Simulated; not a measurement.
# Run report: Zn₂Ga₂O₅, geometry relaxation (part 2 of 4)

Continued. System: Zn₂Ga₂O₅ (interface cell, 36 atoms in the cell). Method: DFT PBE, scalar-relativistic, plane waves, PAW, no spin polarisation; cutoff 420 eV, 9×5×1 k-mesh, Gaussian smearing of 0.05 eV. The structure derives from a Materials Project entry. It belongs to a series of runs on one base structure; here: film shifted by (0.5, 0.5) in the plane.

### The program's output, continued
```
relax step  12: F+E_penalty+E_count = -68172.40000793 eV  Δ(F+E_penalty+E_count) = -4.610e-2 eV  max|allowed force component| = 3.477e-1 eV/Å  Δτ_max = 0.1916 Å  P = +2.606 GPa  Ω = 417.678 Å³  energy of the carried Pulay correction = -5.837e-2 eV  fix = [a, b, alpha, beta, gamma]  reactions: a +5.074, b +2.434 GPa; alpha +0.402 GPa/rad  (8 SCF iters, dr2 threshold 3.60e-6 eV, accepted)
SCF 13 converged in 8 iterations: F = -68172.490082 eV  dr2 = 1.36e-6
relax step  13: F+E_penalty+E_count = -68172.49008189 eV  Δ(F+E_penalty+E_count) = -9.007e-2 eV  max|allowed force component| = 5.246e-1 eV/Å  Δτ_max = 0.1967 Å  P = +2.031 GPa  Ω = 418.732 Å³  energy of the carried Pulay correction = -6.306e-2 eV  fix = [a, b, alpha, beta, gamma]  reactions: a +4.532, b +1.645 GPa; alpha +0.148 GPa/rad  (8 SCF iters, dr2 threshold 3.60e-6 eV, accepted)
SCF 14 converged in 8 iterations: F = -68172.684754 eV  dr2 = 1.68e-6
relax step  14: F+E_penalty+E_count = -68172.68475384 eV  Δ(F+E_penalty+E_count) = -1.947e-1 eV  max|allowed force component| = 4.530e-1 eV/Å  Δτ_max = 0.2000 Å  P = +1.625 GPa  Ω = 419.302 Å³  energy of the carried Pulay correction = -6.559e-2 eV  fix = [a, b, alpha, beta, gamma]  reactions: a +4.136, b +0.689 GPa; alpha -0.078 GPa/rad  (8 SCF iters, dr2 threshold 3.60e-6 eV, accepted)
SCF 15 converged in 8 iterations: F = -68172.854702 eV  dr2 = 1.19e-6
relax step  15: F+E_penalty+E_count = -68172.85470247 eV  Δ(F+E_penalty+E_count) = -1.699e-1 eV  max|allowed force component| = 2.876e-1 eV/Å  Δτ_max = 0.1978 Å  P = +1.404 GPa  Ω = 419.230 Å³  energy of the carried Pulay correction = -6.526e-2 eV  fix = [a, b, alpha, beta, gamma]  reactions: a +4.048, b +0.125 GPa; alpha -0.111 GPa/rad  (8 SCF iters, dr2 threshold 3.60e-6 eV, accepted)
SCF 16 converged in 8 iterations: F = -68172.951717 eV  dr2 = 1.93e-6
relax step  16: F+E_penalty+E_count = -68172.95171686 eV  Δ(F+E_penalty+E_count) = -9.701e-2 eV  max|allowed force component| = 5.133e-1 eV/Å  Δτ_max = 0.2000 Å  P = +1.494 GPa  Ω = 418.631 Å³  energy of the carried Pulay correction = -6.260e-2 eV  fix = [a, b, alpha, beta, gamma]  reactions: a +3.980, b -0.065 GPa; alpha -0.482 GPa/rad  (8 SCF iters, dr2 threshold 3.60e-6 eV, accepted)
SCF 17 converged in 8 iterations: F = -68172.974369 eV  dr2 = 1.34e-6
relax step  17: F+E_penalty+E_count = -68172.97436902 eV  Δ(F+E_penalty+E_count) = -2.265e-2 eV  max|allowed force component| = 4.358e-1 eV/Å  Δτ_max = 0.1351 Å  P = +1.024 GPa  Ω = 420.687 Å³  energy of the carried Pulay correction = -7.171e-2 eV  fix = [a, b, alpha, beta, gamma]  reactions: a +3.548, b -0.696 GPa; alpha -0.783 GPa/rad  (8 SCF iters, dr2 threshold 3.60e-6 eV, accepted)
SCF 18 converged in 8 iterations: F = -68172.885228 eV  dr2 = 2.10e-6
relax step  18: F+E_penalty+E_count = -68172.88522758 eV  Δ(F+E_penalty+E_count) = +8.914e-2 eV  max|allowed force component| = 6.755e-1 eV/Å  Δτ_max = 0.1933 Å  P = +0.784 GPa  Ω = 422.635 Å³  energy of the carried Pulay correction = -8.031e-2 eV  fix = [a, b, alpha, beta, gamma]  (8 SCF iters, dr2 threshold 3.60e-6 eV, rejected (line search))
SCF 19 converged in 12 iterations: F = -68173.007800 eV  dr2 = 1.95e-9
relax step  19: F+E_penalty+E_count = -68173.00780017 eV  Δ(F+E_penalty+E_count) = -3.343e-2 eV  max|allowed force component| = 2.732e-1 eV/Å  Δτ_max = 0.0966 Å  P = +1.103 GPa  Ω = 420.880 Å³  energy of the carried Pulay correction = -7.257e-2 eV  fix = [a, b, alpha, beta, gamma]  reactions: a +3.706, b -0.519 GPa; alpha -0.760 GPa/rad  (12 SCF iters, accepted)
SCF 20 converged in 6 iterations: F = -68173.010525 eV  dr2 = 3.02e-6
relax step  20: F+E_penalty+E_count = -68173.01052509 eV  Δ(F+E_penalty+E_count) = -2.725e-3 eV  max|allowed force component| = 1.455e-1 eV/Å  Δτ_max = 0.0245 Å  P = +0.975 GPa  Ω = 421.190 Å³  energy of the carried Pulay correction = -7.394e-2 eV  fix = [a, b, alpha, beta, gamma]  reactions: a +3.594, b -0.623 GPa; alpha -0.772 GPa/rad  (6 SCF iters, dr2 threshold 3.60e-6 eV, accepted)
SCF 21 converged in 6 iterations: F = -68173.014376 eV  dr2 = 1.32e-6
relax step  21: F+E_penalty+E_count = -68173.01437623 eV  Δ(F+E_penalty+E_count) = -3.851e-3 eV  max|allowed force component| = 7.730e-2 eV/Å  Δτ_max = 0.0210 Å  P = +1.040 GPa  Ω = 421.024 Å³  energy of the carried Pulay correction = -7.320e-2 eV  fix = [a, b, alpha, beta, gamma]  reactions: a +3.663, b -0.570 GPa; alpha -0.760 GPa/rad  (6 SCF iters, dr2 threshold 1.32e-6 eV, accepted)
SCF 22 converged in 7 iterations: F = -68173.015058 eV  dr2 = 1.08e-7
relax step  22: F+E_penalty+E_count = -68173.01505826 eV  Δ(F+E_penalty+E_count) = -6.820e-4 eV  max|allowed force component| = 2.618e-2 eV/Å  Δτ_max = 0.0221 Å  P = +1.013 GPa  Ω = 421.053 Å³  energy of the carried Pulay correction = -7.333e-2 eV  fix = [a, b, alpha, beta, gamma]  reactions: a +3.625, b -0.589 GPa; alpha -0.755 GPa/rad  (7 SCF iters, dr2 threshold 3.73e-7 eV, accepted)
SCF 23 converged in 8 iterations: F = -68173.014874 eV  dr2 = 2.16e-8
relax step  23: F+E_penalty+E_count = -68173.01487441 eV  Δ(F+E_penalty+E_count) = +1.839e-4 eV  max|allowed force component| = 2.436e-2 eV/Å  Δτ_max = 0.0218 Å  P = +1.033 GPa  Ω = 421.028 Å³  energy of the carried Pulay correction = -7.322e-2 eV  fix = [a, b, alpha, beta, gamma]  (8 SCF iters, dr2 threshold 4.29e-8 eV, rejected (line search))
SCF 24 converged in 9 iterations: F = -68173.015369 eV  dr2 = 1.92e-9
relax step  24: F+E_penalty+E_count = -68173.01536873 eV  Δ(F+E_penalty+E_count) = -3.105e-4 eV  max|allowed force component| = 5.519e-3 eV/Å  Δτ_max = 0.0086 Å  P = +1.011 GPa  Ω = 421.076 Å³  energy of the carried Pulay correction = -7.343e-2 eV  fix = [a, b, alpha, beta, gamma]  reactions: a +3.637, b -0.602 GPa; alpha -0.753 GPa/rad  (9 SCF iters, accepted)
SCF 25 converged in 8 iterations: F = -68173.121179 eV  dr2 = 7.19e-10
relax step  25: F+E_penalty+E_count = -68173.12117883 eV  Δ(F+E_penalty+E_count) = -1.058e-1 eV  max|allowed force component| = 8.255e-3 eV/Å  Δτ_max = 0.0000 Å  P = +1.365 GPa  Ω = 421.076 Å³  fix = [a, b, alpha, beta, gamma]  reactions: a +3.817, b -0.423 GPa; alpha -0.751 GPa/rad  stress off target by 7.01e-1 GPa on what of the cell is left free  SCF on the basis re-selected at this cell (its energy is not comparable with the rows above)  (8 SCF iters)
SCF 26 converged in 7 iterations: F = -68173.116026 eV  dr2 = 6.53e-7
relax step  26: F+E_penalty+E_count = -68173.11602593 eV  Δ(F+E_penalty+E_count) = +5.153e-3 eV  max|allowed force component| = 2.269e-2 eV/Å  Δτ_max = 0.0165 Å  P = +0.811 GPa  Ω = 423.156 Å³  energy of the carried Pulay correction = -9.179e-3 eV  fix = [a, b, alpha, beta, gamma]  reactions: a +3.397, b -0.937 GPa; alpha -0.762 GPa/rad  (7 SCF iters, dr2 threshold 1.23e-6 eV, accepted)
SCF 27 converged in 7 iterations: F = -68173.116742 eV  dr2 = 1.85e-8
relax step  27: F+E_penalty+E_count = -68173.11674244 eV  Δ(F+E_penalty+E_count) = -7.165e-4 eV  max|allowed force component| = 7.235e-3 eV/Å  Δτ_max = 0.0059 Å  P = +0.809 GPa  Ω = 423.063 Å³  energy of the carried Pulay correction = -8.765e-3 eV  fix = [a, b, alpha, beta, gamma]  reactions: a +3.393, b -0.950 GPa; alpha -0.774 GPa/rad  (7 SCF iters, dr2 threshold 3.22e-8 eV, accepted)
iter 1 solved again at ethr=8.53e-8 eV; its pass at ethr=3.10e-3 eV (dr2=2.73e-4 eV) is discarded
SCF iter   1: F=—  HF=-68173.122938 eV  |F-HF|=—  |Δ(HF+E_count)|=         —  Δρ=1.94e-4  dr2=4.60e-6  ethr=8.53e-8  ⟨swp⟩=3.0  Hψ=19251  notcnv=0
SCF iter   2: F=—  HF=-68173.124514 eV  |F-HF|=—  |Δ(HF+E_count)|=   1.58e-3  Δρ=9.84e-5  dr2=1.52e-6  ethr=1.44e-9  ⟨swp⟩=2.0  Hψ=5340  notcnv=0
SCF iter   3: F=—  HF=-68173.125080 eV  |F-HF|=—  |Δ(HF+E_count)|=   5.65e-4  Δρ=2.51e-5  dr2=1.78e-7  ethr=4.77e-10  ⟨swp⟩=2.0  Hψ=4686  notcnv=0
SCF iter   4: F=—  HF=-68173.125116 eV  |F-HF|=—  |Δ(HF+E_count)|=   3.60e-5  Δρ=2.06e-6  dr2=9.46e-9  ethr=5.57e-11  ⟨swp⟩=2.0  Hψ=5263  notcnv=0
SCF iter   5: F=-68173.125116 eV  HF=-68173.125116 eV  |F-HF|=1.71e-8  |Δ(HF+E_count)|=   1.09e-8  Δρ=8.48e-7  dr2=9.71e-10  ethr=1.01e-12  ⟨swp⟩=8.1  Hψ=15772  notcnv=0
SCF 28 converged in 5 iterations: F = -68173.125116 eV  dr2 = 9.71e-10
relax step  28: F+E_penalty+E_count = -68173.12511554 eV  Δ(F+E_penalty+E_count) = -8.373e-3 eV  max|allowed force component| = 7.591e-3 eV/Å  Δτ_max = 0.0000 Å  P = +0.821 GPa  Ω = 423.063 Å³  fix = [a, b, alpha, beta, gamma]  reactions: a +3.392, b -0.951 GPa; alpha -0.774 GPa/rad  stress off target by 2.30e-2 GPa on what of the cell is left free  SCF on the basis re-selected at this cell (its energy is not comparable with the rows above)  (5 SCF iters)
```

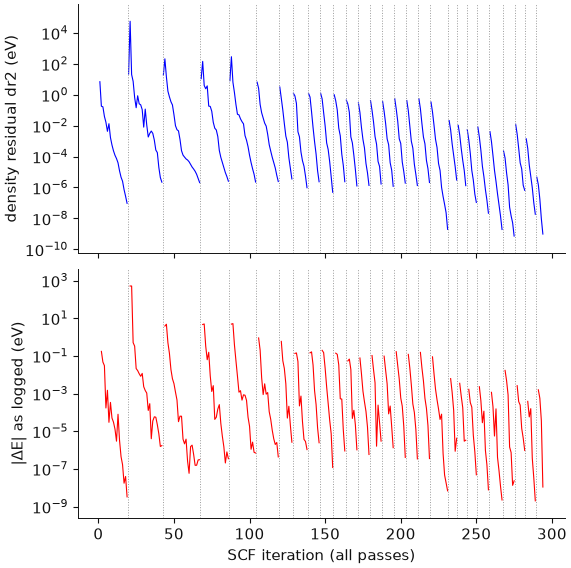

*Convergence of the self-consistent field: density residual dr2 and size of the energy change against the SCF iteration. The dotted lines part the SCF passes of the relaxation: geometry steps, rejected trials and re-solves on a re-selected basis.*

The 28 passes take 5 to 25 iterations each, 294 in all.

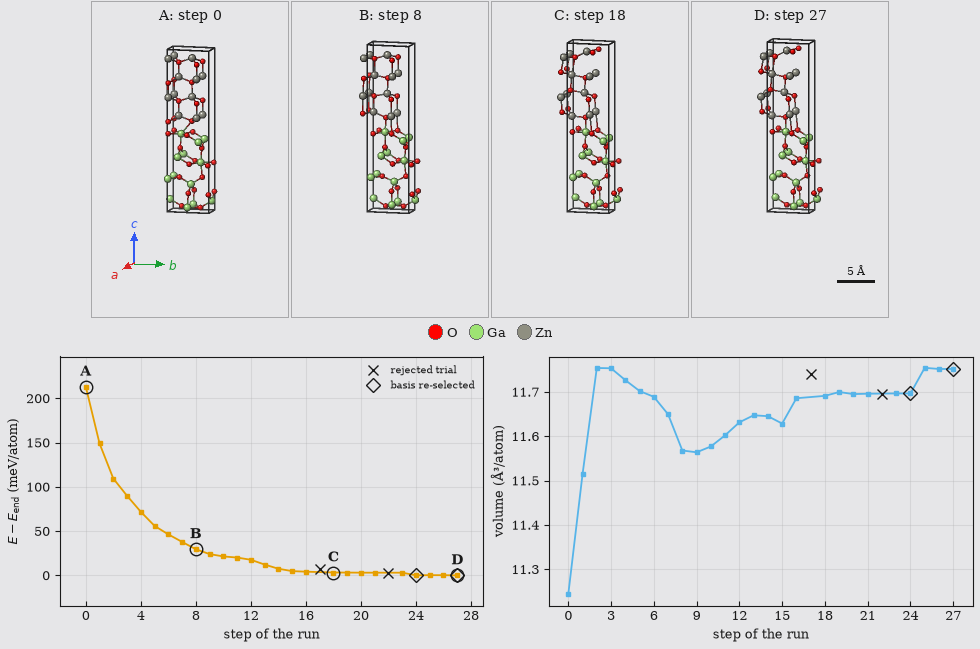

*Frames of the relaxation (ball-and-stick view of the cell of the calculation, seen slightly off an axis) above the curves, on which the letters mark them (the first geometry is step 0 here and step 1 in the log).*

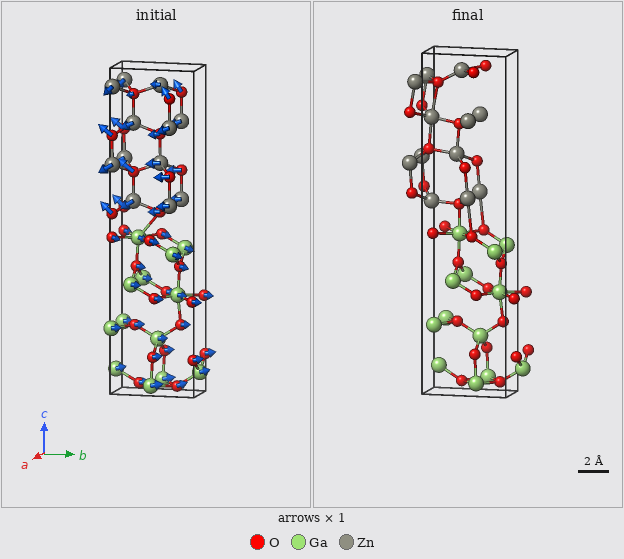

*Before (left) and after (right) the relaxation, at one scale (ball-and-stick view of the cell of the calculation, seen slightly off an axis). The blue arrows give the displacements (without the part carried along by the change of the cell), at true length.*

The largest move relative to the cell is that of O26, 1.45 Å. Largest moves by element: O 1.45 Å, Zn 1.20 Å, Ga 0.95 Å. The drawn cell changes as follows: a stays at 3.083 Å, b stays at 5.878 Å, c 22.335 → 23.345 Å (+4.5 %); the volume changes by +4.5 %. Among the contacts that change: Zn24–O26 1.998 → 3.550 Å, Zn28–O30 1.998 → 3.466 Å, Zn31–O33 1.998 → 3.371 Å, O1–Zn35 2.123 → 3.419 Å. New near contacts form: Ga3–O33 (2.94 → 2.06 Å), O22–Zn28 (3.35 → 2.06 Å), O26–Zn32 (3.35 → 2.20 Å), O30–Zn36 (3.35 → 2.13 Å). Near contacts open: O1–Zn35 (2.12 → 3.42 Å), Zn24–O26 (2.00 → 3.55 Å), Zn28–O30 (2.00 → 3.47 Å), Zn31–O33 (2.00 → 3.37 Å). Among the angles that change: O2–Zn35–O34 71.9° → 118.3°, O2–Zn35–O33 126.6° → 86.3°, Ga4–O2–Zn35 156.5° → 121.9°. After 25 geometry steps the energy has fallen by 213 meV per atom. The largest force component goes from 4.7 to 0.0076 eV/Å. The pressure goes from 5.96 to 0.82 GPa. The line search rejected the trial steps at points 17, 22 (counted from 0) and went back. The energy change given includes the shifts at the re-selections in mid-walk, which come without any move. A last SCF at the same geometry on a re-selected plane-wave basis shifts the energy by −0.2 meV per atom. (Atoms are counted from 1 in the order of the input.)

```
basis re-selected at this cell: Δ(F+E_penalty+E_count) = -8.373e-3 eV, ΔP = +0.012 GPa vs the last step (what re-selecting the basis moved, of the pressure what is left beyond the Pulay correction that the steps carried, after the strain that the cell walked since its last selection, with what the two solves' SCF thresholds leave and, on support functions, any second-order correction that the steps lacked; it is no measure of the basis error at this ecutwfc). This SCF's stress stands 2.30e-2 GPa from its target on what of the cell is left free (relax.cell.stress_tol is 1.50e-1 GPa) and its largest allowed force component is 7.59e-3 eV/Å (relax.f_tol is 2.00e-2 eV/Å): within both
SCF converged after 5 iterations
Free energy (F): -68173.125116 eV
Harris-Foulkes:  -68173.125116 eV  (|F-HF|=1.71e-8)
Internal energy: -68173.125116 eV  (E = F + TS)
E sigma→0 (E₀):  -68173.125116 eV
Fermi energy:    7.969557 eV
--- Per-component energies (eV) ---
  E_band       = -164.001509
  E_kinetic    = 5469.522937
  E_local      = -37279.300131  (includes V_loc(G=0)·N_el)
  E_nonlocal   = 9377.582635
  E_hartree    = 16179.533180
  E_xc         = -3099.182081
  E_vxc        = -2732.054984  (∫ρ·V_xc dr)
  E_paw        = -33802.306842  (= ΣΔE_a)
  E_vpaw       = -7358.863017  (= ΣTr[D̂ρ^β])
  E_aug_tail   = 0.045234  (compensation charges beyond the density's cutoff)
  E_ewald      = -25019.020048
  E_smearing   = -0.000000  (= −TS)
  E_closure    = -0.000000  (closes the sum)
  Σ components = -68173.125116   (vs F -68173.125116, Δ=0.00e0)
--- Forces (eV/Å), atoms counted from 1 ---
  atom   1  O      0.00000000    -0.00470805     0.00070145
  atom   2  O      0.00000000    -0.00257261    -0.00348056
  atom   3  Ga     0.00000000     0.00341683    -0.00641951
  atom   4  Ga     0.00000000     0.00500792     0.00600576
  atom   5  O      0.00000000     0.00031628    -0.00623141
  atom   6  O      0.00000000    -0.00071654     0.00508417
  atom   7  Ga     0.00000000     0.00209172    -0.00456811
  atom   8  Ga     0.00000000    -0.00168710     0.00333419
  atom   9  O      0.00000000    -0.00241536     0.00100843
  atom  10  O      0.00000000     0.00112468    -0.00265554
  atom  11  O      0.00000000    -0.00216545     0.00118718
  atom  12  O      0.00000000     0.00299374     0.00090159
  atom  13  Ga     0.00000000     0.00043900    -0.00276211
  atom  14  Ga     0.00000000     0.00029290     0.00613088
  atom  15  O      0.00000000     0.00041432    -0.00485610
  atom  16  O      0.00000000     0.00060480     0.00460537
  atom  17  Ga     0.00000000    -0.00470271    -0.00355954
  atom  18  Ga     0.00000000     0.00095126     0.00138489
  atom  19  O      0.00000000    -0.00175287    -0.00205246
  atom  20  O      0.00000000    -0.00144922    -0.00599725
  atom  21  O      0.00000000     0.00383431     0.00356682
  atom  22  O      0.00000000     0.00058720     0.00318072
  atom  23  Zn     0.00000000    -0.00503597     0.00555242
  atom  24  Zn     0.00000000     0.00377032     0.00229400
  atom  25  O      0.00000000    -0.00130610    -0.00195717
  atom  26  O      0.00000000    -0.00044796     0.00444335
  atom  27  Zn     0.00000000     0.00104951     0.00257271
  atom  28  Zn     0.00000000     0.00154648    -0.00397532
  atom  29  O      0.00000000    -0.00310493    -0.00759137
  atom  30  O      0.00000000    -0.00171260     0.00254389
  atom  31  Zn     0.00000000     0.00558496     0.00064573
  atom  32  Zn     0.00000000    -0.00203801    -0.00699804
  atom  33  O      0.00000000     0.00260880     0.00419625
  atom  34  O      0.00000000     0.00091943     0.00334683
  atom  35  Zn     0.00000000    -0.00120693     0.00239245
  atom  36  Zn     0.00000000    -0.00053641    -0.00197325
  max |Σ_I F_I| component: 4.36e-6 eV/Å
--- Stress (GPa, compression-positive) ---
        3.391807       0.000000      -0.000000
        0.000000      -0.950912       0.773858
       -0.000000       0.773858       0.022972
  P = ⅓ Tr σ = 0.8213 GPa (8.213 kbar)
--- Band table (eV; the first three rows and the last of 15) ---
```

Cost: the PBE cell relaxation behind this (36 atoms in its input) took 8 min (wall time) on 8 threads of Intel Xeon 6975P-C (Granite Rapids), with a peak memory of 3.8 GiB. Launch command: `dft run input.yaml --threads 8 --pin off --max-ram 20480MiB --backend cpu --events-out ev --progress --plain --runs-dir out`. The host was shared, so the time is rough. The program was a development build.
